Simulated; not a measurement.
**Geometry relaxation of SnO (part 2 of 3)**

SnO (slab, 20 atoms in the cell); DFT PBE+D3(BJ), scalar-relativistic, plane waves, PAW, no spin polarisation; cutoff 420 eV, 9×9×1 k-mesh, Gaussian smearing of 0.1 eV. The structure derives from an entry of the Crystallography Open Database. It belongs to a series of runs on one base structure; here: (0 0 1) slab, atoms relaxed.

Geometry of the input (Å; fractional positions):
```
3.8361  0.0000  0.0000
-0.0000  3.8361  0.0000
0.0000  0.0000  36.3529
Sn 0.9999  0.9999  0.2063
O  0.9998  0.4998  0.2382
O  0.4998  0.9998  0.2382
Sn 0.4999  0.4999  0.2701
Sn 0.0001  0.0001  0.3372
O  0.0002  0.5002  0.3691
O  0.5002  0.0002  0.3691
Sn 0.5001  0.5001  0.4010
Sn 0.9999  0.9999  0.4681
O  0.9998  0.4998  0.5000
O  0.4998  0.9998  0.5000
Sn 0.4999  0.4999  0.5319
Sn 0.0001  0.0001  0.5990
O  0.0002  0.5002  0.6309
O  0.5002  0.0002  0.6309
Sn 0.5001  0.5001  0.6628
Sn 0.9999  0.9999  0.7299
O  0.9998  0.4998  0.7618
O  0.4998  0.9998  0.7618
Sn 0.4999  0.4999  0.7937
```

The program's output, continued
```
SCF iter   1: F=—  HF=-65921.022496 eV  |F-HF|=—  |Δ(HF+E_count)|=         —  Δρ=8.70e-4  dr2=4.41e-3  ethr=2.11e-5  p=0.000 e·Å  D=4.14e-7 V/Å  ΔV_dip=-0.00 eV  dr2_dipole=1.62e-10  V_vac-E_F(+/−)=4.00/4.00 eV  ⟨swp⟩=2.0  Hψ=5082  notcnv=0  defer=319
efield: sawtooth ramp at fractional position 0.9800 (handed on by an earlier solve), width 0.0400; the density the first Hamiltonian is built on has a dipole p = 0.000 e·Å; the dipole correction subtracts the counter field D = 4.14e-7 V/Å, which shifts the + side's vacuum level by -0.00 eV against the − side's; the planar-averaged density in the ramp window peaks in size at 7.0e-6 e/Å³
preconditioner: auto → Resta (q_TF=auto, 2.316 Å⁻¹)  ε∞=2.6  [insulator: Δε(μ)=0.343 eV  Ē_g=17.881 eV  σ=0.100 eV  W_gap=0.98  n_scr=102 (ndim 8)  ℏωp=22.7 eV  f_vac=0.337  D(μ)=0.07/eV (n_scr^D=0)  ε∞_Penn≈2.6  vacuum switching on, ρ_ref=2.3e-2 e/Å³]
SCF iter   2: F=—  HF=-65921.021395 eV  |F-HF|=—  |Δ(HF+E_count)|=   1.10e-3  Δρ=4.45e-4  dr2=9.11e-4  ethr=2.20e-6  p=-0.000 e·Å  D=-1.51e-6 V/Å  ΔV_dip=0.00 eV  dr2_dipole=1.67e-10  V_vac-E_F(+/−)=4.01/4.01 eV  ⟨swp⟩=2.0  Hψ=4011  notcnv=0  defer=319
SCF iter   3: F=—  HF=-65921.021211 eV  |F-HF|=—  |Δ(HF+E_count)|=   1.84e-4  Δρ=1.54e-4  dr2=1.74e-4  ethr=4.55e-7  p=0.000 e·Å  D=4.73e-6 V/Å  ΔV_dip=-0.00 eV  dr2_dipole=1.15e-9  V_vac-E_F(+/−)=4.01/4.01 eV  ⟨swp⟩=2.0  Hψ=3862  notcnv=0  defer=319
SCF iter   4: F=—  HF=-65921.021031 eV  |F-HF|=—  |Δ(HF+E_count)|=   1.81e-4  Δρ=7.09e-5  dr2=3.68e-5  ethr=8.70e-8  p=-0.000 e·Å  D=-8.97e-7 V/Å  ΔV_dip=0.00 eV  dr2_dipole=8.96e-12  V_vac-E_F(+/−)=4.00/4.00 eV  ⟨swp⟩=2.0  Hψ=3587  notcnv=0  defer=319
SCF iter   5: F=—  HF=-65921.021028 eV  |F-HF|=—  |Δ(HF+E_count)|=   2.61e-6  Δρ=2.11e-5  dr2=3.11e-6  ethr=1.84e-8  p=-0.000 e·Å  D=-1.31e-6 V/Å  ΔV_dip=0.00 eV  dr2_dipole=8.16e-12  V_vac-E_F(+/−)=4.00/4.00 eV  ⟨swp⟩=2.0  Hψ=3557  notcnv=0  defer=319
SCF iter   6: F=-65921.021028 eV  HF=-65921.021028 eV  |F-HF|=1.28e-8  |Δ(HF+E_count)|=   2.42e-7  Δρ=6.28e-6  dr2=2.54e-7  ethr=2.16e-10  p=-0.000 e·Å  D=-7.47e-7 V/Å  ΔV_dip=0.00 eV  dr2_dipole=1.22e-11  V_vac-E_F(+/−)=4.00/4.00 eV  ⟨swp⟩=17.5  Hψ=28161  notcnv=0
SCF 4 converged in 6 iterations: F = -65921.021028 eV  dr2 = 2.54e-7
  greatest PAW one-centre occupation: 0.993 electrons in one spin orbital (limit 2), on the Sn atom at site 15 (counted from 0), in its partial waves of l = 2
relax step   4: F+E_penalty+E_count = -65921.02102821 eV  Δ(F+E_penalty+E_count) = -7.912e-4 eV  max|allowed force component| = 9.155e-3 eV/Å  Δτ_max = 0.0138 Å  (6 SCF iters, dr2 threshold 4.33e-7 eV, accepted)
iter 1 solved again at ethr=1.30e-10 eV; its pass at ethr=3.10e-3 eV (dr2=2.61e-7 eV) is discarded
SCF iter   1: F=—  HF=-65921.021014 eV  |F-HF|=—  |Δ(HF+E_count)|=         —  Δρ=6.37e-6  dr2=2.61e-7  ethr=1.30e-10  p=-0.000 e·Å  D=-7.47e-7 V/Å  ΔV_dip=0.00 eV  dr2_dipole=1.33e-10  V_vac-E_F(+/−)=4.00/4.00 eV  ⟨swp⟩=1.0  Hψ=7100  notcnv=0
efield: sawtooth ramp at fractional position 0.9800 (handed on by an earlier solve), width 0.0400; the density the first Hamiltonian is built on has a dipole p = -0.000 e·Å; the dipole correction subtracts the counter field D = -7.47e-7 V/Å, which shifts the + side's vacuum level by +0.00 eV against the − side's; the planar-averaged density in the ramp window peaks in size at 7.1e-6 e/Å³
preconditioner: auto → Resta (q_TF=auto, 2.316 Å⁻¹)  ε∞=2.6  [insulator: Δε(μ)=0.342 eV  Ē_g=17.880 eV  σ=0.100 eV  W_gap=0.98  n_scr=102 (ndim 8)  ℏωp=22.7 eV  f_vac=0.337  D(μ)=0.07/eV (n_scr^D=0)  ε∞_Penn≈2.6  vacuum switching on, ρ_ref=2.3e-2 e/Å³]
SCF iter   2: F=-65921.021028 eV  HF=-65921.021028 eV  |F-HF|=6.61e-9  |Δ(HF+E_count)|=   1.38e-5  Δρ=3.90e-6  dr2=9.96e-8  ethr=5.00e-11  p=0.000 e·Å  D=1.24e-6 V/Å  ΔV_dip=-0.00 eV  dr2_dipole=3.88e-10  V_vac-E_F(+/−)=4.00/4.00 eV  ⟨swp⟩=8.8  Hψ=21672  notcnv=0
SCF 5 converged in 2 iterations: F = -65921.021028 eV  dr2 = 9.96e-8
relax step   5: F+E_penalty+E_count = -65921.02102828 eV  Δ(F+E_penalty+E_count) = -6.262e-8 eV  max|allowed force component| = 9.065e-3 eV/Å  Δτ_max = 0.0000 Å  (2 SCF iters, accepted)
```

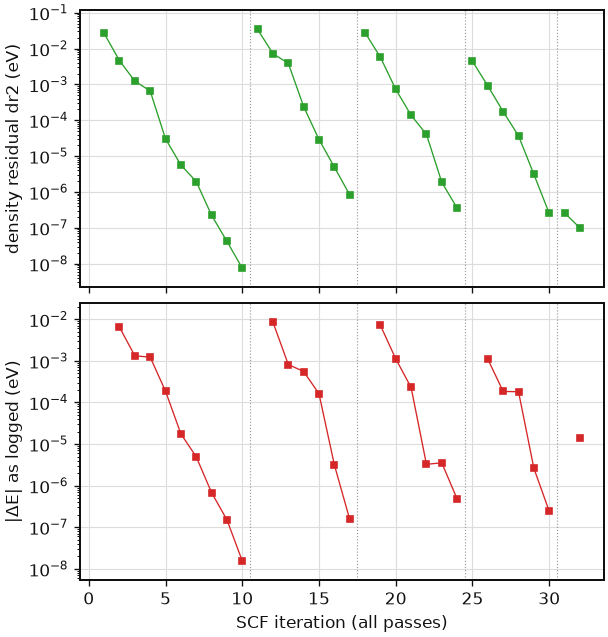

**Figure 1.** Convergence of the self-consistent field: density residual dr2 and size of the energy change against the SCF iteration. The dotted lines part the SCF passes of the relaxation: geometry steps, rejected trials and re-solves on a re-selected basis. The 5 passes take 2 to 10 iterations each, 32 in all.

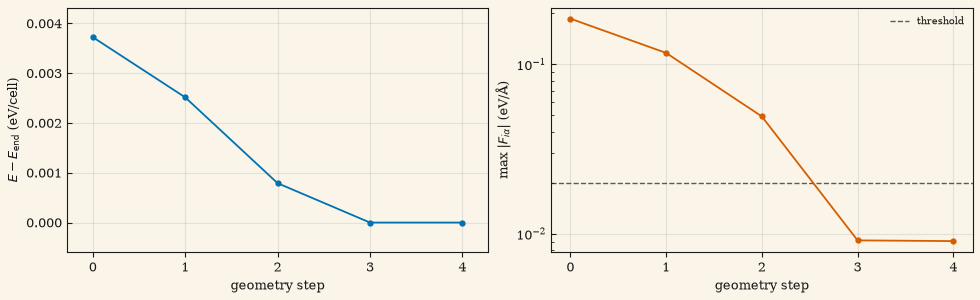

**Figure 2.** Progress of the relaxation, step by step (the first geometry is step 0 here and step 1 in the log).

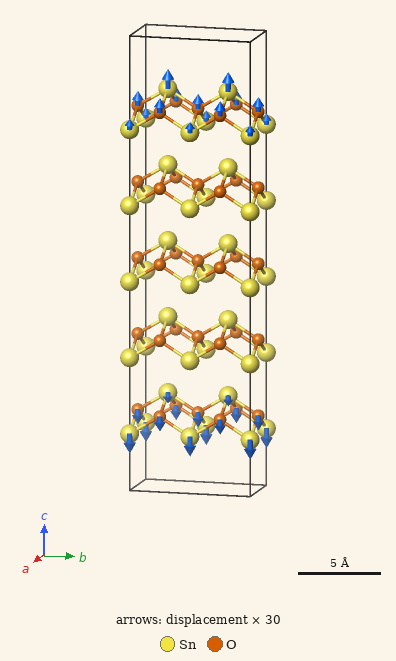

**Figure 3.** The starting structure with the displacements as blue arrows, magnified 30 times (ball-and-stick view of the 1 × 2 repeat of the cell, with the vacuum cut short, seen slightly off an axis). After 4 geometry steps the energy has fallen by 3.7 meV per cell of the calculation. The largest force component goes from 0.19 to 0.0091 eV/Å. The largest moves, 0.041 Å, are those of Sn1 and Sn20. Largest moves by element: Sn 0.041 Å, O 0.031 Å. The lattice vectors keep their values. Among the contacts that change: O18–Sn20 2.241 → 2.246 Å. (Atoms are counted from 1 in the order of the input.)

```
WARN: The output density's exchange-correlation potential varies sharply where the density is thin. Do not read a vacuum level from v_tot or v_xc, or from such a field of the output density. On a cell that repeats whose density bears no net charge and no dipole along the vacuum's axis use v_es (v_loc + v_h of the components); under efield.dipole_correction with no amplitude use v_es + v_field, which holds any external_charges[].barrier, or the levels of the report's work_function block, which leave it out; under a non-zero efield.amplitude the vacuum is tilted and has no level; on a cell that repeats and bears such a dipole with no correction it is tilted too, and efield.dipole_correction with no amplitude gives each side of its ramp a level where efield: is served; in a cell that repeats whose density bears a net charge (total_charge, or a fill off its count) it is curved and has none; of a slab under crystal.periodic whose density bears no net charge use v_es, which has a level on each side, short of where the two are joined; of another it falls or rises all the way out and has none; of a slab beside external_charges read slab_vacuum_level instead, which it has where they leave it neutral. The grid or the basis barely resolves most such structure, and the values can differ between equally converged runs; as a rule a tighter scf.convergence.dr2_threshold does not remove it. Where the density itself ripples (under the LDA too) a higher basis.ecutwfc lessens it. The files hold the spikes' plane waves up to the density's cutoff. Files: v_tot_of_output_density and the like, and their columns of v_z.tsv (output.write_potential); v_xc_of_output_density and the like, and their columns of v_comp_z.tsv (output.write_potential_components). Measured: with its Gaussian average of σ = 0.25 Å subtracted twice, the exchange-correlation potential is over 0.1 eV at 129 of the grid points where the equally averaged density (valence and model cores) is under 1e-3 e/Å³, and 0.185 eV at the most among them, at an averaged density of 6.5e-8 e/Å³. The input density's (outcome.potential() and, of a run that writes arrays, v_tot and v_xc) is over 0.1 eV, so measured, at 10 points of its own thin density, 0.125 eV at the most. See output.write_potential in the manual, Limitations
SCF converged after 2 iterations
Free energy (F): -65921.021028 eV
Harris-Foulkes:  -65921.021028 eV  (|F-HF|=6.61e-9)
Internal energy: -65921.020674 eV  (E = F + TS)
E sigma→0 (E₀):  -65921.020851 eV
Entropy (-TS):   -0.000354 eV (-0.018 meV/atom)
Fermi energy:    5.209022 eV
Dipole field:    D = -0.000015 V/Å  (p = -0.000044 e·Å, saw-weighted, corrected)
Work function:   Φ+ = 4.0044 eV   Φ− = 4.0036 eV
Levels:          The Fermi level and band energies are counted from a zero that moves with the ramp; work functions are not
--- Per-component energies (eV) ---
  E_band       = -1877.301173
  E_kinetic    = 3615.766377
  E_local      = -194788.241076  (includes V_loc(G=0)·N_el)
  E_nonlocal   = 159.844464
  E_hartree    = 97471.846890
  E_xc         = -4563.871686
  E_vxc        = -1901.580538  (∫ρ·V_xc dr)
  E_paw        = -42942.949530  (= ΣΔE_a)
  E_vpaw       = -3906.856795  (= ΣTr[D̂ρ^β])
  E_aug_tail   = 0.023937  (compensation charges beyond the density's cutoff)
  E_efield     = 0.000000  (sawtooth field / dipole correction)
  E_vefield    = 0.000000  (∫n·V_field dr)
  E_ewald      = 75130.822207
  E_disp       = -4.262258  (pairwise vdW)
  E_smearing   = -0.000354  (= −TS)
  E_closure    = -0.000000  (closes the sum)
  Σ components = -65921.021028   (vs F -65921.021028, Δ=0.00e0)
--- Forces (eV/Å), atoms counted from 1 ---
  atom   1  Sn    -0.00041562    -0.00041562    -0.00898305
  atom   2  O     -0.00011005     0.00058762    -0.00042991
  atom   3  O      0.00058762    -0.00011005    -0.00042991
  atom   4  Sn    -0.00066502    -0.00066502     0.00721345
  atom   5  Sn     0.00063500     0.00063501    -0.00036897
  atom   6  O      0.00042187    -0.00016809     0.00002220
  atom   7  O     -0.00016809     0.00042187     0.00002220
  atom   8  Sn     0.00082652     0.00082652     0.00186408
  atom   9  Sn    -0.00092428    -0.00092429     0.00315888
  atom  10  O     -0.00037590    -0.00019330    -0.00009778
  atom  11  O     -0.00019330    -0.00037590    -0.00009778
  atom  12  Sn    -0.00073183    -0.00073184    -0.00359776
  atom  13  Sn     0.00102139     0.00102139    -0.00136783
  atom  14  O      0.00001503     0.00024021     0.00014150
  atom  15  O      0.00024021     0.00001503     0.00014150
  atom  16  Sn     0.00044084     0.00044084     0.00055843
  atom  17  Sn    -0.00085628    -0.00085628    -0.00755758
  atom  18  O      0.00039850     0.00007771     0.00037901
  atom  19  O      0.00007770     0.00039850     0.00037901
  atom  20  Sn    -0.00022312    -0.00022312     0.00906558
  max |Σ_I F_I| component: 1.53e-5 eV/Å
--- Band table (eV; the first three rows and the last of 25) ---
  k-point 0: bands = ["-16.8328", "-16.8263", "-16.8185", "-16.7895", "-16.7895", "-16.4524", "-16.4456", "-16.4381", "-16.4343", "-16.4343", "-16.4256", "-16.4256", "-16.4202", "-16.4201", "-16.4127", "-16.4127", "-16.4021", "-16.3973", "-16.3942", "-16.3942", "-16.3909", "-16.3909", "-16.3901", "-16.3858", "-16.3804", "-16.3793", "-16.3766", "-16.3726", "-16.3640", "-16.3617", "-16.3542", "-16.3540", "-16.3487", "-16.3462", "-16.3462", "-16.3459", "-16.3393", "-16.3348", "-16.3316", "-16.3316", "-16.3293", "-16.3292", "-16.3193", "-16.3193", "-16.3015", "-16.3014", "-16.2986", "-16.2986", "-16.2985", "-16.2985", "-14.8860", "-14.8727", "-14.8566", "-14.8220", "-14.8218", "-12.3782", "-12.3780", "-12.3773", "-12.3538", "-12.3537", "-3.9423", "-3.7183", "-3.3690", "-2.9241", "-2.4818", "-1.3155", "-0.9703", "-0.9703", "-0.9334", "-0.9334", "-0.8869", "-0.8869", "-0.8460", "-0.8460", "-0.8386", "-0.8386", "-0.6366", "0.1396", "0.9436", "1.6862", "1.6934", "1.7080", "1.7349", "1.7567", "1.7625", "2.0410", "2.0410", "2.0471", "2.0471", "2.0539", "2.0539", "2.0985", "2.0986", "2.0986", "2.0986", "3.1943", "3.7468", "4.3437", "4.7940", "5.0338", "6.8065", "6.8397", "6.8829", "6.8979", "7.0141", "7.2023", "8.0195", "8.0195", "8.2806", "8.2807", "8.6881", "8.6881", "8.8109", "8.9816", "9.1694", "9.2071", "9.2071", "9.3020", "9.5686", "9.7685"]
  k-point 1: bands = ["-16.8258", "-16.8201", "-16.8134", "-16.7839", "-16.7838", "-16.4526", "-16.4466", "-16.4393", "-16.4339", "-16.4322", "-16.4267", "-16.4265", "-16.4209", "-16.4178", "-16.4170", "-16.4120", "-16.4048", "-16.4046", "-16.4011", "-16.3996", "-16.3939", "-16.3909", "-16.3865", "-16.3862", "-16.3824", "-16.3817", "-16.3799", "-16.3785", "-16.3774", "-16.3695", "-16.3650", "-16.3596", "-16.3577", "-16.3558", "-16.3520", "-16.3518", "-16.3409", "-16.3403", "-16.3391", "-16.3326", "-16.3321", "-16.3289", "-16.3253", "-16.3233", "-16.3197", "-16.3167", "-16.2989", "-16.2989", "-16.2886", "-16.2885", "-14.7877", "-14.7743", "-14.7582", "-14.7243", "-14.7241", "-12.4364", "-12.4362", "-12.4356", "-12.4113", "-12.4112", "-3.8639", "-3.6483", "-3.3155", "-2.9016", "-2.5160", "-1.3627", "-1.0615", "-0.9727", "-0.9267", "-0.8910", "-0.8675", "-0.8555", "-0.8360", "-0.8106", "-0.7706", "-0.7638", "-0.5598", "0.0324", "0.5709", "0.8755", "1.5563", "1.5592", "1.5785", "1.5941", "1.6052", "1.9350", "1.9404", "1.9463", "1.9571", "1.9915", "1.9916", "1.9952", "2.0754", "2.2519", "2.6364", "3.2487", "3.8651", "4.4169", "4.8149", "5.0297", "7.0168", "7.0244", "7.1353", "7.1704", "7.3130", "7.3424", "7.5522", "7.5965", "7.9901", "8.1475", "8.4027", "8.4385", "8.8002", "9.1120", "9.3041", "9.4027", "9.6459", "9.7319", "9.7353", "9.9579"]
```

Run time: the PBE+D3(BJ) relaxation behind this (20 atoms in its input) needed 12 min of wall time on 2 threads of Arm Neoverse V2, with a peak memory of 1.7 GiB. Launch command: `dft run input.yaml --threads 2 --pin off --max-ram 5120MiB --backend cpu --events-out ev --progress --plain --runs-dir out`. The host was shared with other jobs. The program was a development build.
